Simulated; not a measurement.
Read the following structure.

```cif
data_structure
_symmetry_space_group_name_H-M 'P 1'
_symmetry_Int_Tables_number 1
_cell_length_a 4.6102
_cell_length_b 4.6102
_cell_length_c 4.6100
_cell_angle_alpha 90.000
_cell_angle_beta 90.000
_cell_angle_gamma 91.146
_cell_volume 97.96
loop_
_atom_site_label
_atom_site_type_symbol
_atom_site_fract_x
_atom_site_fract_y
_atom_site_fract_z
_atom_site_occupancy
Sb1 Sb 0.00000 0.00000 0.00000 1
Sb2 Sb 0.50000 0.50000 0.00000 1
Sb3 Sb 0.50000 0.00000 0.50000 1
Sb4 Sb 0.00000 0.50000 0.50000 1
```

Q: Summarise the structure in words.

A: The element is antimony. Strictly the space group is Immm (No. 71, within 0.01 Å). It is a distorted form of a face-centred cubic structure, space group Fm-3m (No. 225) within 0.25 Å: face-centred cubic (Cu type). The cell holds four atoms. Around each Sb lie twelve Sb in a cuboctahedral arrangement at 3.23 to 3.29 Å. The bonds build a three-dimensional framework.

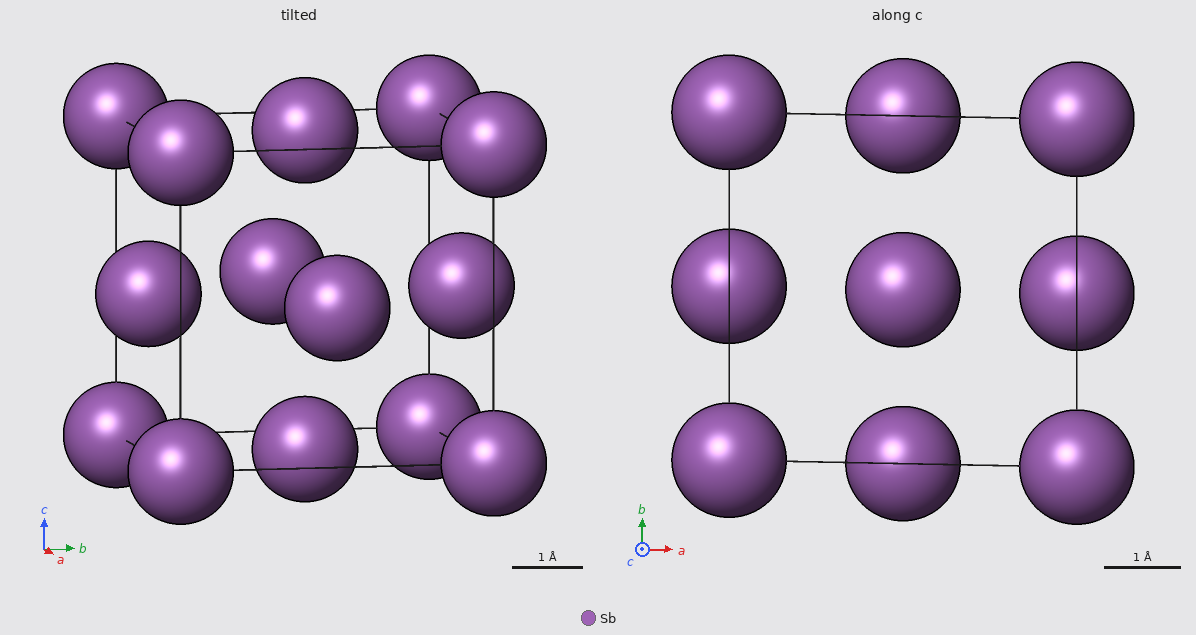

Structure drawing (spheres-only), viewed slightly off an axis and along the c axis. Thin lines show the drawn cell (a repeat of the simulation cell), with boundary atoms drawn in all their periodic places. Colours: antimony purple.

Starting structure: a structure as deposited in the Crystallography Open Database. The cell was then strained or its atoms displaced on purpose. A calculation with the program used it as input.

At this level of theory the run's own cell isn't at rest (compressed, at 9 GPa), so its distances can differ from those at equilibrium, the more so the softer the solid.

Timing: the run behind this took 16 s on one thread of Arm Neoverse V1, with a peak memory of 0.37 GiB. Launch command: `dft run input.yaml --threads 1 --pin off --max-ram 2048MiB --backend cpu --events-out ev --progress --plain --runs-dir out`. The host was shared, and the program was a development build.
